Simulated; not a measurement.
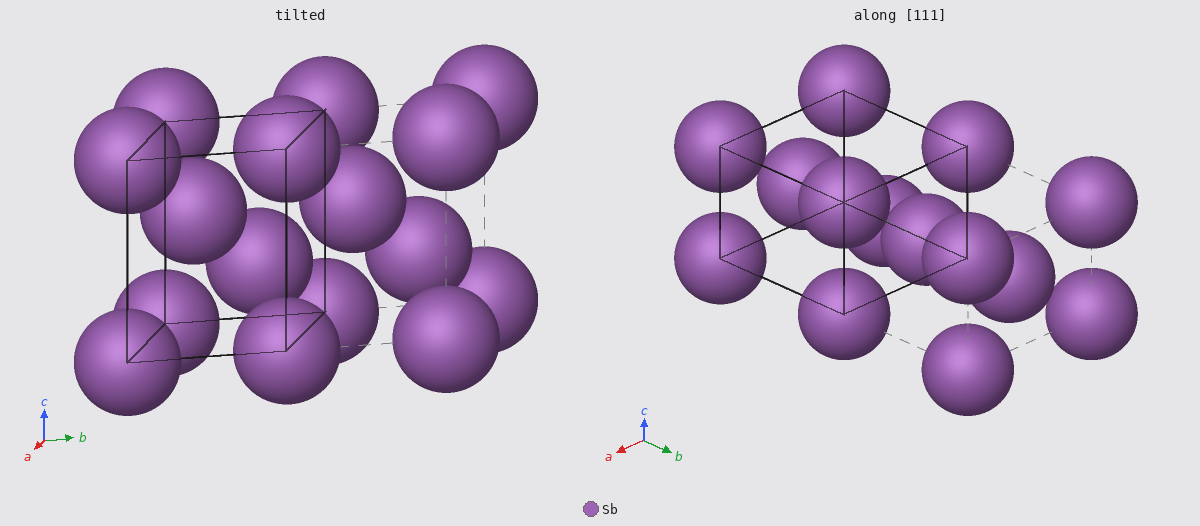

Drawn in the space-filling manner and seen slightly off an axis and along [111]. The picture spans 1×2×1 cells, one unit cell being drawn with solid lines. Cell: a = 4.299 Å, b = 4.299 Å, c = 5.375 Å, α = 90.00°, β = 90.00°, γ = 120.00°.

- The element is antimony.
- Strictly the space group is R-3m (No. 166, within 0.01 Å). It is a distorted form of a primitive cubic structure, space group Pm-3m (No. 221) within 0.25 Å: simple cubic (α-Po type).
- The cell holds three atoms.
- The Sb atoms are each bonded to six Sb in an octahedral arrangement at about 3.1 Å.

It goes back to a structure as deposited in the Crystallography Open Database, with elements exchanged, so it need not be a known form of the compound. The geometry comes from a coarse first relaxation with DFT PBEsol, scalar-relativistic, plane waves, PAW.

Cost: the PBEsol cell relaxation behind this (3 atoms in its input) took 21 s (wall time) on one thread (processor not recorded). The program was a development build.
